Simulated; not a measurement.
A series of calculations on RbCl

## 1. Vibrations

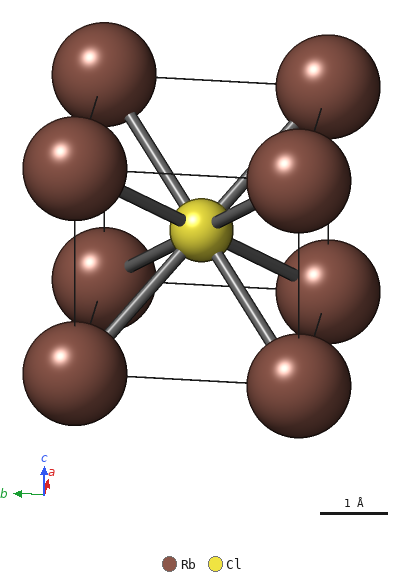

Lattice vibrations of crystalline RbCl relaxed at 22 GPa, space group Pm-3m (No. 221), at the zone centre. Style: ball-and-stick. Shown: the cell of the calculation, from a free direction.

Level of theory: DFT PBEsol, scalar-relativistic, plane waves, PAW. (plane-wave cutoff 420 eV; k-point mesh 6 × 6 × 6; occupations fixed; target pressure 22 GPa; no spin polarisation)

Frequencies are those without the non-analytic (LO–TO) term.

Give the spectrum at this point.

Answer. The calculation's cell holds 2 atoms, so there are 3 optical modes, in 1 level. The optical modes span T₁u. No level is unstable.

| level | symmetry | frequency (cm⁻¹) | activity |
| --- | --- | --- | --- |
| 1 | T₁u | 244 | infrared-active |

The displacement patterns (one member of each degenerate set):

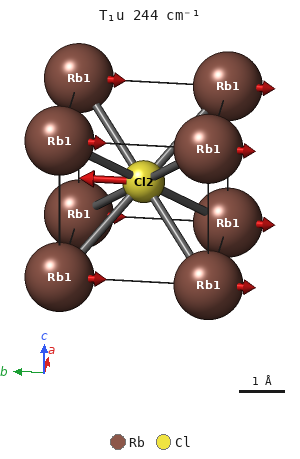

## 2. Vibrations

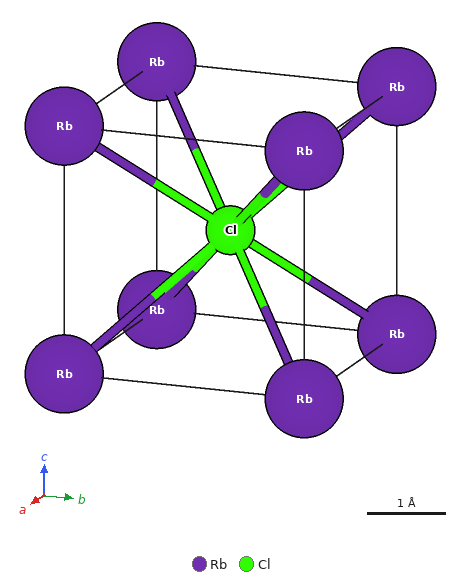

Phonons of a crystal of RbCl relaxed at 32 GPa, at the zone centre. A ball-and-stick model of the cell of the calculation, seen slightly off an axis.

The calculation used an electronic-structure code, DFT PBEsol, scalar-relativistic, plane waves, PAW.

The input:
```yaml
crystal:
  lattice:
    - [3.3152058792, 0.0, 0.0]
    - [0.0, 3.3152058792, 0.0]
    - [0.0, 0.0, 3.3152058792]
  atoms:
    - { symbol: Rb, position: [0.0, 0.0, 0.0] }
    - { symbol: Cl, position: [0.5, 0.5, 0.5] }
basis:
  ecutwfc: 420
kpoints:
  mp_grid: { grid: [6, 6, 6] }
hamiltonian:
  xc: pbesol
scf:
  occupations: { method: fixed }
output:
  eigenvalues: true
phonons:
  method: dfpt
  dielectric: true
  rigid_motions: translations
  eigenvectors: true
```

Frequencies are those without the non-analytic (LO–TO) term.

### List the optical modes.

The calculation's cell holds 2 atoms, so there are 3 optical modes, in 1 level. The optical modes span T₁u. No level is unstable.

| level | symmetry | frequency (cm⁻¹) | activity |
| --- | --- | --- | --- |
| 1 | T₁u | 277 | infrared-active |

The modes drawn as arrows (one member of each degenerate set):

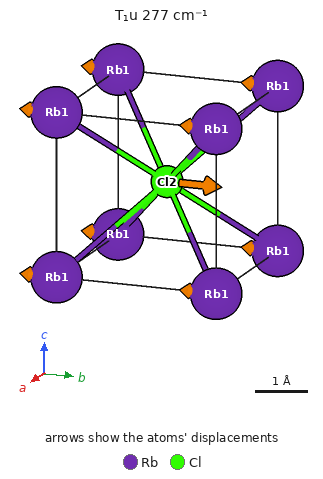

## 3. One mode

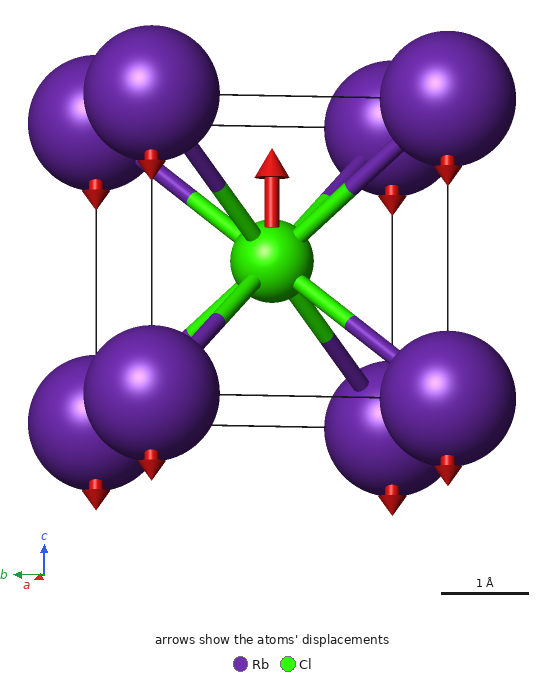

One vibrational mode of solid RbCl relaxed at 14 GPa at the zone centre. Displacements are drawn as red arrows; their common scale and sign are arbitrary. A ball-and-stick model of the cell of the calculation, seen from a free direction.

Theory: DFT PBEsol, scalar-relativistic, plane waves, PAW. (plane-wave cutoff 420 eV; k-point mesh 6 × 6 × 6; occupations fixed; target pressure 14 GPa; no spin polarisation)

Frequencies are those without the non-analytic (LO–TO) term.

### Describe the mode and give its frequency.

This is the T₁u mode (triply degenerate; one member of the set is drawn) at 210 cm⁻¹, the only optical level, infrared-active by symmetry. The Cl sublattice moves against the Rb sublattice, along c; the kinetic energy is shared as Cl 71 %, Rb 29 %. Its infrared intensity is 4.3 (D/Å)²/amu for the set. The value is the transverse one; the longitudinal partner lies at 256 cm⁻¹.

## 4. One mode

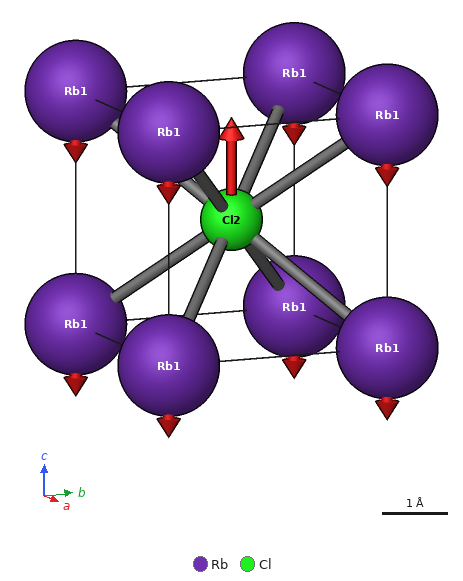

One vibrational mode of a crystal of RbCl relaxed at 6 GPa at the zone centre. The red arrows give the relative displacements of the atoms. A ball-and-stick model of the cell of the calculation, seen slightly off an axis.

Method: DFT PBEsol, scalar-relativistic, plane waves, PAW.

Input
```yaml
crystal:
  lattice:
    - [3.6537256611, 0.0, 0.0]
    - [0.0, 3.6537256611, 0.0]
    - [0.0, 0.0, 3.6537256611]
  atoms:
    - { symbol: Rb, position: [0.0, 0.0, 0.0] }
    - { symbol: Cl, position: [0.5, 0.5, 0.5] }
basis:
  ecutwfc: 420
kpoints:
  mp_grid: { grid: [6, 6, 6] }
hamiltonian:
  xc: pbesol
scf:
  occupations: { method: fixed }
output:
  eigenvalues: true
phonons:
  method: dfpt
  dielectric: true
  rigid_motions: translations
  eigenvectors: true
```

Frequencies are those without the non-analytic (LO–TO) term.

**Describe the mode and give its frequency.**

This is the T₁u mode (triply degenerate; one member of the set is drawn) at 162 cm⁻¹, the only optical level, infrared-active by symmetry. The Cl sublattice moves against the Rb sublattice, along c; the kinetic energy is shared as Cl 71 %, Rb 29 %. Its infrared intensity is 4.2 (D/Å)²/amu for the set. The value is the transverse one; the longitudinal partner lies at 216 cm⁻¹.

## 5. Softest mode

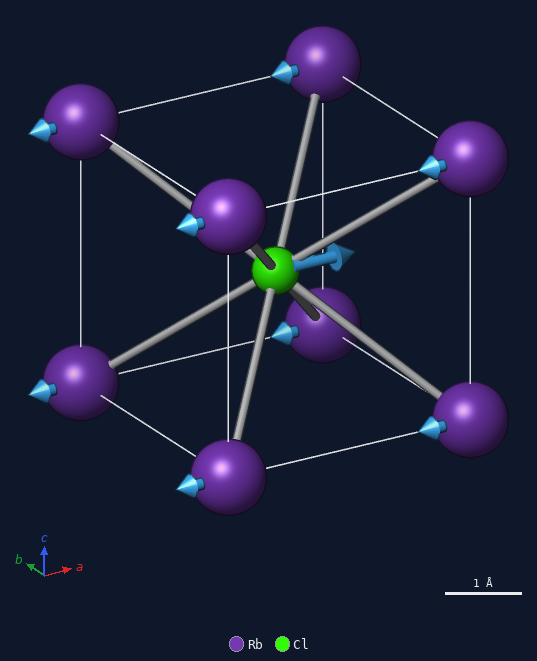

The lowest optical mode of solid RbCl relaxed at 3 GPa, space group Pm-3m (No. 221), at the zone centre. The blue arrows are the displacements of the atoms (eigenvector over the root of the mass), of arbitrary overall length and sign. A ball-and-stick model of the cell of the calculation, seen from a free direction.

Theory: DFT PBEsol, scalar-relativistic, plane waves, PAW. Settings: plane-wave cutoff 420 eV; k-point mesh 6 × 6 × 6; occupations fixed; target pressure 3 GPa; no spin polarisation.

Frequencies are those without the non-analytic (LO–TO) term.

Is this crystal at a minimum with respect to the drawn distortion?

Yes: this softest mode has a real frequency, and so have all others here. That speaks for this wave vector alone: the rest of the zone isn't judged here. This is the T₁u mode (triply degenerate; one member of the set is drawn) at 137 cm⁻¹, the only optical level, infrared-active by symmetry. The Cl sublattice moves against the Rb sublattice, along a; the kinetic energy is shared as Cl 71 %, Rb 29 %. Its infrared intensity is 4.2 (D/Å)²/amu for the set. The value is the transverse one; the longitudinal partner lies at 196 cm⁻¹.

## 6. Softest mode

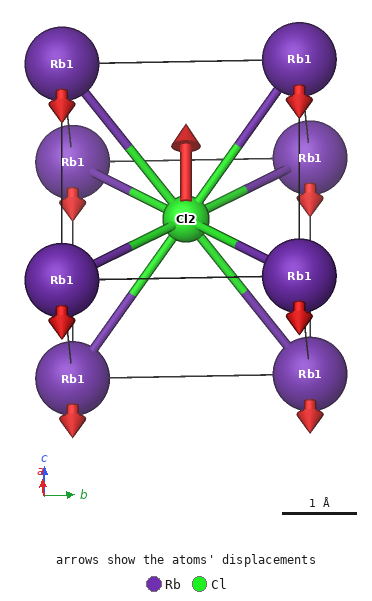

The lowest optical mode of a crystal of RbCl relaxed at 42 GPa, space group Pm-3m (No. 221), at the zone centre. The red arrows give the relative displacements of the atoms. A ball-and-stick model of the cell of the calculation, seen from a free direction.

All numbers below come from DFT PBEsol, scalar-relativistic, plane waves, PAW. Settings: plane-wave cutoff 420 eV; k-point mesh 6 × 6 × 6; occupations fixed; target pressure 42 GPa; no spin polarisation.

Frequencies are those without the non-analytic (LO–TO) term.

### Is this crystal at a minimum with respect to the drawn distortion?

Yes: this softest mode has a real frequency, and so have all others here. That speaks for this wave vector alone: the rest of the zone isn't judged here. This is the T₁u mode (triply degenerate; one member of the set is drawn) at 305 cm⁻¹, the only optical level, infrared-active by symmetry. The Cl sublattice moves against the Rb sublattice, along c; the kinetic energy is shared as Cl 71 %, Rb 29 %. Its infrared intensity is 4.6 (D/Å)²/amu for the set. The value is the transverse one; the longitudinal partner lies at 342 cm⁻¹.

Cost: 6 timed runs behind this (PBEsol phonon) took 6 to 7.9 s of wall time each (median 6.4 s), on one thread (processor not recorded). The program was a development build.
